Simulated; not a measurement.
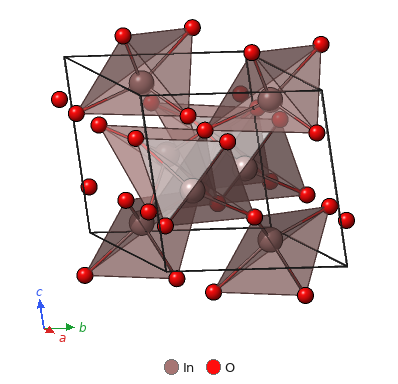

Drawn in the polyhedral manner and seen slightly off an axis. The frame is the conventional unit cell; atoms at its boundary are shown with their periodic copies. Some neighbours outside the box are added.

The cell is given by a = 9.54 Å, b = 5.51 Å, c = 5.80 Å, α = 90.00°, β = 123.23°, γ = 90.00°.

The composition is In₂O₃.

Question: What kind of lattice is this?

Answer: Base-centred monoclinic.

Question: Space group?

Answer: Cc (No. 9), with In on 4a, In on 4a, O on 4a, O on 4a and O on 4a.

Origin of the cell: a structure as deposited in the Crystallography Open Database. The cell was then strained or its atoms displaced on purpose. A calculation with the program used it as input.

At this level of theory the cell isn't at rest (compressed, at 15 GPa and force components up to 5.7 eV/Å), so its distances can differ from those at equilibrium, the more so the softer the solid.

Run time: the r2SCAN single point behind this (10 atoms in its input) took 29 s on 2 threads of Intel Xeon Platinum 8488C (Sapphire Rapids), with a peak memory of 0.98 GiB. The host was shared, so the time is rough. The program was a development build.
